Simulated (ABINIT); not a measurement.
## Run report: SnSe2, dielectric calculation (part 3 of 3)

Continued. System: SnSe2 (P-3m1, 3 atoms in the cell). Method: Kohn-Sham DFT of a periodic cell, PBE, PseudoDojo NC SR PBE v0.4.1 standard, no spin polarisation (ABINIT 10.8.3); cutoff 1088.46 eV, 6×6×4 k-mesh, fixed occupations. The structure derives from an entry of the Crystallography Open Database. The settings are looser than a standard set-up, so the numbers are not reference values.

Geometry of the input (Å; fractional positions):
```
3.8110  0.0000  0.0000
-1.9055  3.3004  0.0000
0.0000  0.0000  6.1360
Sn 0.0000  0.0000  0.0000
Se 0.6667  0.3333  0.7510
Se 0.3333  0.6667  0.2490
```

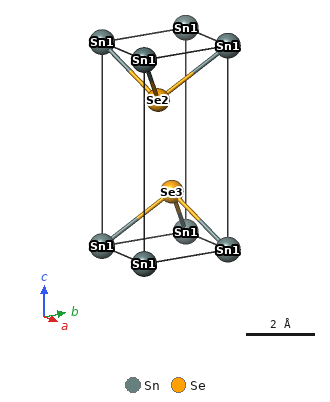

Fig. 1: The input geometry (ball-and-stick view of the cell of the calculation, seen slightly off an axis; atoms are numbered from 1 in the order of the input). An atom can appear more than once, as a periodic image.

**What the program printed, continued**
```
     iter   2DEtotal(Ha)        deltaE(Ha) residm    vres2
-ETOT  1  -33.802190371975     -3.380E+01 7.152E-02 0.000E+00
 ETOT  2  -33.876114957192     -7.392E-02 1.292E-02 0.000E+00
 ETOT  3  -33.878868012318     -2.753E-03 5.360E-04 0.000E+00
 ETOT  4  -33.879067739160     -1.997E-04 1.528E-04 0.000E+00
 ETOT  5  -33.879086169480     -1.843E-05 7.048E-06 0.000E+00
 ETOT  6  -33.879088078299     -1.909E-06 2.300E-06 0.000E+00
 ETOT  7  -33.879088292803     -2.145E-07 1.051E-07 0.000E+00
 ETOT  8  -33.879088317926     -2.512E-08 3.560E-08 0.000E+00
 ETOT  9  -33.879088320964     -3.038E-09 1.621E-09 0.000E+00
 ETOT 10  -33.879088321337     -3.727E-10 5.588E-10 0.000E+00
 ETOT 11  -33.879088321383     -4.654E-11 2.574E-11 0.000E+00
 ETOT 12  -33.879088321389     -5.855E-12 8.940E-12 0.000E+00
 ETOT 13  -33.879088321390     -7.105E-13 4.212E-13 0.000E+00
 ETOT 14  -33.879088321390     -1.137E-13 1.463E-13 0.000E+00
 ETOT 15  -33.879088321390     -1.421E-14 7.076E-15 0.000E+00
 ETOT 16  -33.879088321390      2.132E-14 2.444E-15 0.000E+00
 ETOT 17  -33.879088321390     -1.421E-14 1.208E-16 0.000E+00
 ETOT 18  -33.879088321390      7.105E-15 4.154E-17 0.000E+00
 ETOT 19  -33.879088321390      0.000E+00 2.079E-18 0.000E+00
 ETOT 20  -33.879088321390      7.105E-15 9.955E-19 0.000E+00

 At SCF step   20   max residual=  9.96E-19 < tolwfr=  1.00E-18 =>converged.
================================================================================

 ----iterations are completed or convergence reached----

 Mean square residual over all n,k,spin=   53.975E-20; max=  99.551E-20
 dfpt_looppert : ek2=    2.7013392453E+01
          f-sum rule ratio=    9.9942573398E-01
 Expectation of eigenvalue derivatives (hartree) for nkpt=  72  k points:
  (in case of degenerate eigenvalues, averaged derivative)
 kpt#   1, nband= 23, wtk=  0.01389, kpt=  0.0000  0.0000  0.1250 (reduced coord)
   0.00000    0.00000    0.00000    0.00000    0.00001    0.00001   -0.00001   -0.00001
   0.00000   -0.00000    0.00000    0.00000    0.00001   -0.00000   -0.00000    0.01218
  -0.02633    0.06367   -0.00931   -0.00931   -0.20139    0.01431    0.01431
 prteigrs : prtvol=0 or 1, do not print more k-points.

 2DEtotal=   -0.3387908832E+02 Ha. Also 2DEtotal=   -0.921896957975E+03 eV
    (  non-var. 2DEtotal :   -3.3879088320E+01 Ha)
================================================================================

 ---- first-order wavefunction calculations are completed ----

 Total localisation tensor (bohr^2) in cartesian coordinates
  WARNING : still subject to testing - especially symmetries.
      direction              matrix element
   alpha     beta       real part   imaginary part
     1        1       1.7481800192   -0.0000000000
     1        2      -0.6055873226   -0.0000000000
     1        3       0.0000000000    0.0000000000
     2        1      -0.6055873226   -0.0000000000
     2        2       1.0489080112    0.0000000000
     2        3       0.0000000000    0.0000000000
     3        1       0.0000000000    0.0000000000
     3        2       0.0000000000    0.0000000000
     3        3       0.9499499584   -0.0000000000

 respfn : d/dk was computed, but no 2DTE, so no DDB output.

================================================================================
== DATASET  3 ==================================================================

--- !DatasetInfo
iteration_state: {dtset: 3, }
dimensions: {natom: 3, nkpt: 72, mband: 23, nsppol: 1, nspinor: 1, nspden: 1, mpw: 6312, }
cutoff_energies: {ecut:  40.0, pawecutdg:  -1.0, }
electrons: {nelect:   4.60000000E+01, charge:   0.00000000E+00, occopt:   1.00000000E+00, tsmear:   1.00000000E-02, }
meta: {optdriver: 1, rfelfd: 3, }
...

 mkfilename : getwfk/=0, take file _WFK from output of DATASET   1.

 mkfilename : getddk/=0, take file _1WF from output of DATASET   2.

 Exchange-correlation functional for the present dataset will be:
  GGA: Perdew-Burke-Ernzerhof functional - ixc=11
  J.P.Perdew, K.Burke, M.Ernzerhof, PRL 77, 3865 (1996)

 Real(R)+Recip(G) space primitive vectors, cartesian coordinates (Bohr,Bohr^-1):
 R(1)=  7.2017463  0.0000000  0.0000000  G(1)=  0.1388552  0.0801681  0.0000000
 R(2)= -3.6008731  6.2368952  0.0000000  G(2)=  0.0000000  0.1603362  0.0000000
 R(3)=  0.0000000  0.0000000 11.5953595  G(3)=  0.0000000  0.0000000  0.0862414
 Unit cell volume ucvol=  5.2082339E+02 bohr^3
 Angles (23,13,12)=  9.00000000E+01  9.00000000E+01  1.20000000E+02 degrees
 setup1 : take into account q-point for computing boxcut.

 getcut: wavevector=  0.0000  0.0000  0.0000  ngfft=  45  45  72
         ecut(hartree)=     40.000   => boxcut(ratio)=   2.14595
--------------------------------------------------------------------------------

 ==>  initialize data related to q vector <==

 The list of irreducible perturbations for this q vector is:
    1)    idir= 1    ipert=   5
    2)    idir= 3    ipert=   5

================================================================================

 The perturbation idir=   2  ipert=   5 is
 symmetric of a previously calculated perturbation.
 So, its SCF calculation is not needed.

--------------------------------------------------------------------------------
 Perturbation wavevector (in red.coord.)   0.000000  0.000000  0.000000
 Perturbation : homogeneous electric field along direction   1
 The set of symmetries contains only one element for this perturbation.
 symkpt : not enough symmetry to change the number of k points.

--------------------------------------------------------------------------------

--------------------------------------------------------------------------------

 Initialisation of the first-order wave-functions :
  ireadwf=   0

--- !BeginCycle
iteration_state: {dtset: 3, }
solver: {iscf: 7, nstep: 80, nline: 4, wfoptalg: 0, }
tolerances: {tolvrs: 1.00E-08, }
...

     iter   2DEtotal(Ha)        deltaE(Ha) residm    vres2
-ETOT  1  -444.37300068697     -4.444E+02 6.650E+01 8.614E+04
 ETOT  2  -473.03627163755     -2.866E+01 1.119E+01 1.042E+04
 ETOT  3  -477.08696863268     -4.051E+00 4.176E-01 6.871E+02
 ETOT  4  -477.43278347541     -3.458E-01 1.477E-01 4.645E+01
 ETOT  5  -477.45483455755     -2.205E-02 7.570E-03 1.536E+01
 ETOT  6  -477.45873527951     -3.901E-03 3.606E-03 3.834E-01
 ETOT  7  -477.45912257045     -3.873E-04 2.175E-04 8.988E-02
 ETOT  8  -477.45919025220     -6.768E-05 1.085E-04 1.898E-03
 ETOT  9  -477.45919970597     -9.454E-06 7.005E-06 1.286E-03
 ETOT 10  -477.45920137122     -1.665E-06 3.382E-06 6.174E-05
 ETOT 11  -477.45920164552     -2.743E-07 2.276E-07 4.409E-06
 ETOT 12  -477.45920169159     -4.606E-08 1.091E-07 4.203E-06
 ETOT 13  -477.45920170012     -8.531E-09 7.405E-09 5.248E-08
 ETOT 14  -477.45920170155     -1.436E-09 3.602E-09 1.457E-08
 ETOT 15  -477.45920170181     -2.549E-10 2.417E-10 6.150E-09

 At SCF step   15       vres2   =  6.15E-09 < tolvrs=  1.00E-08 =>converged.
-open ddk wf file :runo_DS2_1WF10
-open ddk wf file :runo_DS2_1WF11
-open ddk wf file :runo_DS2_1WF12
================================================================================

 ----iterations are completed or convergence reached----

 Mean square residual over all n,k,spin=   40.774E-14; max=  24.171E-11

 2DEtotal=   -0.4774592017E+03 Ha. Also 2DEtotal=   -0.129923267542E+05 eV
    (  non-var. 2DEtotal :   -4.7745917679E+02 Ha)

--------------------------------------------------------------------------------
 Perturbation wavevector (in red.coord.)   0.000000  0.000000  0.000000
 Perturbation : homogeneous electric field along direction   3
 The set of symmetries contains only one element for this perturbation.
 symkpt : not enough symmetry to change the number of k points.

--------------------------------------------------------------------------------

--------------------------------------------------------------------------------

 Initialisation of the first-order wave-functions :
  ireadwf=   0

--- !BeginCycle
iteration_state: {dtset: 3, }
solver: {iscf: 7, nstep: 80, nline: 4, wfoptalg: 0, }
tolerances: {tolvrs: 1.00E-08, }
...

     iter   2DEtotal(Ha)        deltaE(Ha) residm    vres2
-ETOT  1  -4.7571000444987     -4.757E+00 1.346E+01 1.001E+06
 ETOT  2  -52.652884306187     -4.790E+01 1.547E+00 3.500E+05
 ETOT  3  -90.062585086712     -3.741E+01 1.290E-01 1.703E+03
 ETOT  4  -90.304648061198     -2.421E-01 4.218E-02 2.015E+02
 ETOT  5  -90.322945459431     -1.830E-02 1.642E-03 2.884E+01
 ETOT  6  -90.327586485525     -4.641E-03 6.044E-04 3.793E-01
 ETOT  7  -90.327738284007     -1.518E-04 5.721E-05 1.298E-02
 ETOT  8  -90.327751364199     -1.308E-05 1.589E-05 1.074E-02
 ETOT  9  -90.327754224690     -2.860E-06 1.387E-06 8.342E-05
 ETOT 10  -90.327754507701     -2.830E-07 4.164E-07 3.140E-05
 ETOT 11  -90.327754550378     -4.268E-08 3.584E-08 7.884E-06
 ETOT 12  -90.327754557513     -7.135E-09 1.039E-08 3.196E-07
 ETOT 13  -90.327754558551     -1.038E-09 9.460E-10 3.761E-09

 At SCF step   13       vres2   =  3.76E-09 < tolvrs=  1.00E-08 =>converged.
-open ddk wf file :runo_DS2_1WF10
-open ddk wf file :runo_DS2_1WF11
-open ddk wf file :runo_DS2_1WF12
================================================================================

 ----iterations are completed or convergence reached----

 Mean square residual over all n,k,spin=   17.666E-13; max=  94.601E-11

 2DEtotal=   -0.9032775456E+02 Ha. Also 2DEtotal=   -0.245794341802E+04 eV
    (  non-var. 2DEtotal :   -9.0327717039E+01 Ha)
================================================================================

 ---- first-order wavefunction calculations are completed ----

 ==> Compute Derivative Database <==
 The violation of the charge neutrality conditions
 by the effective charges is as follows :
    atom        electric field
 displacement     direction
       1               1       -0.330198        0.000000
       1               2        0.000000        0.000000
       1               3        0.000000        0.000000
       2               1       -0.000000        0.000000
       2               2       -0.330198        0.000000
       2               3        0.000000        0.000000
       3               1        0.000000        0.000000
       3               2        0.000000        0.000000
       3               3        0.026403        0.000000

 Effective charge tensors after
 imposition of the charge neutrality (if requested by user),
 and eventual restriction to some part :
   atom    displacement
         1         1    5.253963E+00    0.000000E+00    0.000000E+00
         1         2   -1.608699E-15    5.253963E+00    0.000000E+00
         1         3    0.000000E+00    0.000000E+00    1.841973E+00
         2         1   -2.626982E+00    0.000000E+00    0.000000E+00
         2         2   -2.111264E-15   -2.626982E+00    0.000000E+00
         2         3    0.000000E+00    0.000000E+00   -9.209864E-01
         3         1   -2.626982E+00    0.000000E+00    0.000000E+00
         3         2    3.719964E-15   -2.626982E+00    0.000000E+00
         3         3    0.000000E+00    0.000000E+00   -9.209864E-01
 Now, the imaginary part of the dynamical matrix is zeroed

  Dielectric tensor, in cartesian coordinates,
     j1       j2             matrix element
  dir pert dir pert     real part    imaginary part

   1    5   1    5        12.3509650320        -0.0000000000

   2    5   2    5        12.3509650324        -0.0000000000

   3    5   3    5         8.4224813644        -0.0000000000

  Effective charges, in cartesian coordinates,
  (from electric field response)
   if specified in the inputs, charge neutrality has been imposed
     j1       j2             matrix element
  dir pert dir pert     real part    imaginary part

   1    1   1    5         5.2539632394         0.0000000000
   1    2   1    5        -2.6269816148         0.0000000000
   1    3   1    5        -2.6269816148         0.0000000000

   2    1   2    5         5.2539632394         0.0000000000
   2    2   2    5        -2.6269816148         0.0000000000
   2    3   2    5        -2.6269816148         0.0000000000

   3    1   3    5         1.8419728935         0.0000000000
   3    2   3    5        -0.9209864472         0.0000000000
   3    3   3    5        -0.9209864472         0.0000000000

== END DATASET(S) ==============================================================
================================================================================

 -outvars: echo values of variables after computation  --------
            acell      7.2017462609E+00  7.2017462609E+00  1.1595359501E+01 Bohr
           etotal1    -3.2131146224E+02
           etotal2    -3.3879088321E+01
           etotal3    -9.0327754559E+01
            fcart1     4.9851709583E-28  5.7563795893E-29 -0.0000000000E+00
                      -3.9881367666E-28  5.7563795893E-28 -1.5674698081E-02
                      -9.9703419166E-29 -6.3320175483E-28  1.5674698081E-02
            fcart3     0.0000000000E+00  0.0000000000E+00  0.0000000000E+00
                       0.0000000000E+00  0.0000000000E+00  0.0000000000E+00
                       0.0000000000E+00  0.0000000000E+00  0.0000000000E+00
            rprim      1.0000000000E+00  0.0000000000E+00  0.0000000000E+00
                      -5.0000000000E-01  8.6602540380E-01  0.0000000000E+00
                       0.0000000000E+00  0.0000000000E+00  1.0000000000E+00
           strten1    -1.7814599292E-04 -1.7814599348E-04 -2.1873058249E-04
                       0.0000000000E+00  0.0000000000E+00  0.0000000000E+00
           strten3     0.0000000000E+00  0.0000000000E+00  0.0000000000E+00
                       0.0000000000E+00  0.0000000000E+00  0.0000000000E+00
           xangst      0.0000000000E+00  0.0000000000E+00  0.0000000000E+00
                       1.9054999987E+00  1.1001409372E+00  4.6081359969E+00
                      -7.0517665732E-17  2.2002818744E+00  1.5278639990E+00
             xred      0.0000000000E+00  0.0000000000E+00  0.0000000000E+00
                       6.6666666667E-01  3.3333333333E-01  7.5100000000E-01
                       3.3333333333E-01  6.6666666667E-01  2.4900000000E-01
 Calculation completed.
```

**File anaddb.abo**
```
.Version 10.8.3 of ANADDB
================================================================================

 -outvars_anaddb: echo values of input variables ----------------------

 Flags :
     dieflag         2
 Miscellaneous information :
         asr         2

================================================================================

 read the DDB information and perform some checks

  ==== Info on the Cryst% object ====
 Real(R)+Recip(G) space primitive vectors, cartesian coordinates (Bohr,Bohr^-1):
 R(1)=  7.2017463  0.0000000  0.0000000  G(1)=  0.1388552  0.0801681  0.0000000
 R(2)= -3.6008731  6.2368952  0.0000000  G(2)=  0.0000000  0.1603362  0.0000000
 R(3)=  0.0000000  0.0000000 11.5953595  G(3)=  0.0000000  0.0000000  0.0862414
 Unit cell volume ucvol=  5.2082339E+02 bohr^3
 Angles (23,13,12)=  9.00000000E+01  9.00000000E+01  1.20000000E+02 degrees
 Time-reversal symmetry is present
 Reduced atomic positions [iatom, xred, symbol]:
    1)    0.0000000  0.0000000  0.0000000  Sn
    2)    0.6666667  0.3333333  0.7510000  Se
    3)    0.3333333  0.6666667  0.2490000  Se

 DDB file with 3 blocks has been read.

================================================================================

 Dielectric Tensor and Effective Charges

 anaddb : Zero the imaginary part of the Dynamical Matrix at Gamma,
   and impose the ASR on the effective charges

 The violation of the charge neutrality conditions
 by the effective charges is as follows :
    atom        electric field
 displacement     direction
       1               1       -0.330198        0.000000
       1               2        0.000000        0.000000
       1               3        0.000000        0.000000
       2               1        0.000000        0.000000
       2               2       -0.330198        0.000000
       2               3        0.000000        0.000000
       3               1        0.000000        0.000000
       3               2        0.000000        0.000000
       3               3        0.026403        0.000000

 Effective charge tensors after
 imposition of the charge neutrality (if requested by user),
 and eventual restriction to some part :
   atom    displacement
         1         1    5.253963E+00    0.000000E+00    0.000000E+00
         1         2   -5.543339E-16    5.253963E+00    0.000000E+00
         1         3    0.000000E+00    0.000000E+00    1.841973E+00
         2         1   -2.626982E+00    0.000000E+00    0.000000E+00
         2         2    2.771669E-16   -2.626982E+00    0.000000E+00
         2         3    0.000000E+00    0.000000E+00   -9.209864E-01
         3         1   -2.626982E+00    0.000000E+00    0.000000E+00
         3         2    2.771669E-16   -2.626982E+00    0.000000E+00
         3         3    0.000000E+00    0.000000E+00   -9.209864E-01
 Now, the imaginary part of the dynamical matrix is zeroed

================================================================================

 anaddb : the run completed successfully.
```
